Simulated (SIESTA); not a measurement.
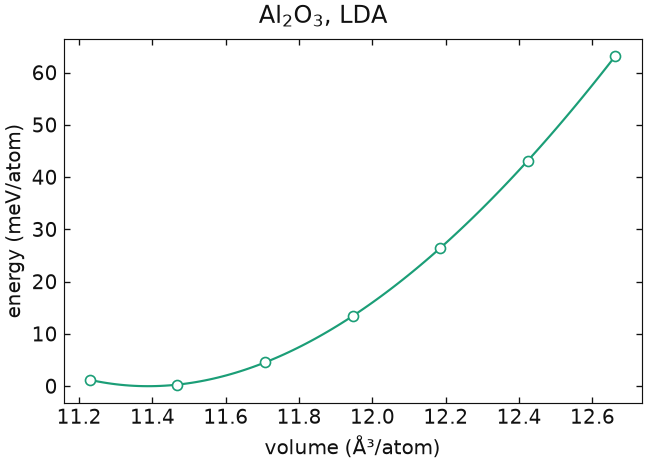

The picture above shows the energy against volume for Al₂O₃, space group P-3m1 (No. 164).

Starting cell:
```
Al O
1.0
     3.01748    0.00000    0.00000
    -1.50874    2.61322    0.00000
     0.00000    0.00000    7.57464
Al O
2 3
Direct
  0.00000 0.00000 0.72205
  0.00000 0.00000 0.27795
  0.00000 0.00000 0.50000
  0.66667 0.33333 0.80055
  0.33333 0.66667 0.19945
```

How it was computed, with SIESTA 5.4.2: DFT in numerical atomic orbitals with pseudopotentials, no spin polarisation; energies at scaled volumes of the given cell, shape and fractions fixed, counted from the fit's minimum, third-order Birch-Murnaghan fit. Level: LDA.

```
         setting                                                                     value
          k mesh                                                                     8×8×3
     occupations                                                               Fermi–Dirac
  smearing width                                                                   0.05 eV
      potentials  PseudoDojo 0.4 standard, converted to PSML, two zetas on semicore shells
program settings                                             basis DZP, mesh cutoff 800 Ry
```

This calculation gives: equilibrium volume 11.39 Å³/atom and bulk modulus 171 GPa.

Now the level changes from LDA to PBEsol. Predict the effect.

The equilibrium volume rises from 11.39 to 11.78 Å³/atom (+3.4 %) and the bulk modulus falls from 171 to 160 GPa (−6.4 %).

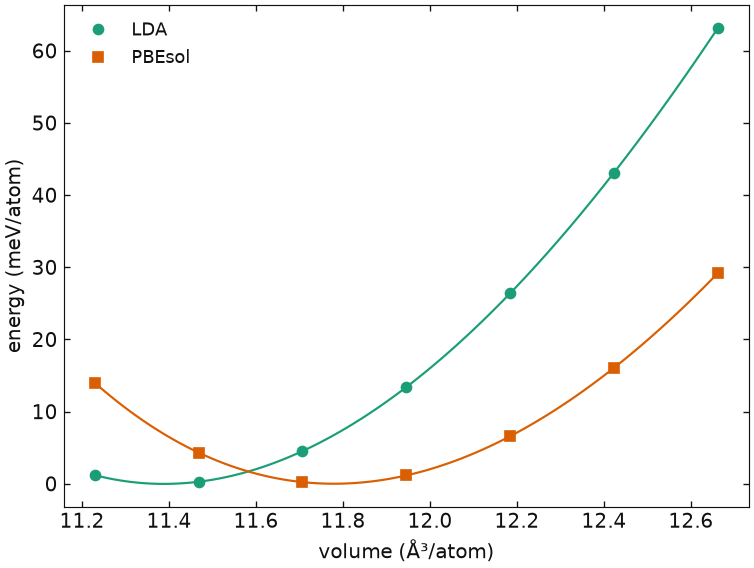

The two results together.

For both, limits of the calculation: mulliken charges of long orbitals; shape and atomic fractions are frozen while scaling, which makes layered, chain and framework solids too stiff.

V0 and the bulk modulus come from third-order Birch–Murnaghan fits.

Wall times with 5 atoms in the input: LDA single point (7 runs), 2.5 to 2.9 min each; PBEsol single point (7 runs), 2.6 to 2.9 min each; LDA equation of state, 19 min; PBEsol equation of state, 19 min. They ran on one thread of Arm Neoverse V1. The times give a sense of scale, and aren't a controlled comparison. The hosts were shared, so the times are rough.
